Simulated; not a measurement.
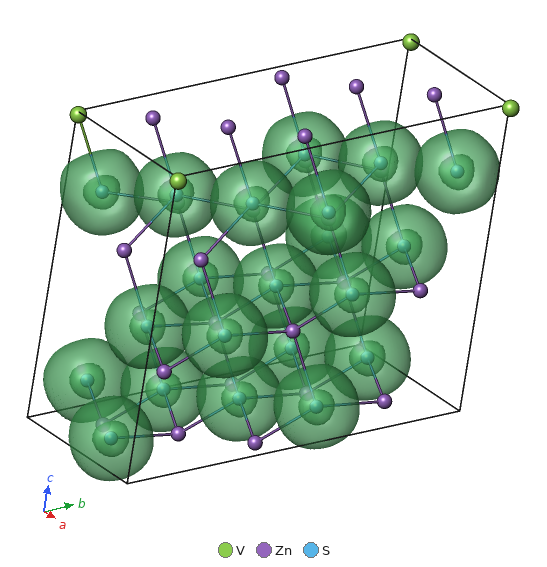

The picture shows: VZn$_{20}$S$_{21}$ (cell charge −1, with a compensating background) (cell with a defect). Isosurface of the electron localisation function at 0.65 (green), seen slightly off an axis. Core shells and regions of very low density are left out. Sticks mark near contacts.

Spin-polarised.

Theory: DFT PBE, scalar-relativistic, plane waves, PAW.

Question: Where are the electrons localised?

Answer: The surface consists of 21 regions wrapped around S (the valence shell of each), counted in one cell of 42 atoms. Regions shared between cells count once.

Values along some short contacts:
Zn–S (2.33 Å): the ELF peaks at about 0.90 in the valence shell of S, 0.8 Å from its nucleus, and is about 0.55 at the midpoint. V–S (2.39 Å): the ELF peaks at about 0.90 in the valence shell of S, 0.8 Å from its nucleus, and is about 0.45 at the midpoint.

Run time: a run of the PBE relaxation behind this (42 atoms in its input) needed 3.8 min (wall time) on 4 threads of Arm Neoverse V1, with a peak memory of 4.2 GiB. The host was shared with other jobs. The program was a development build.
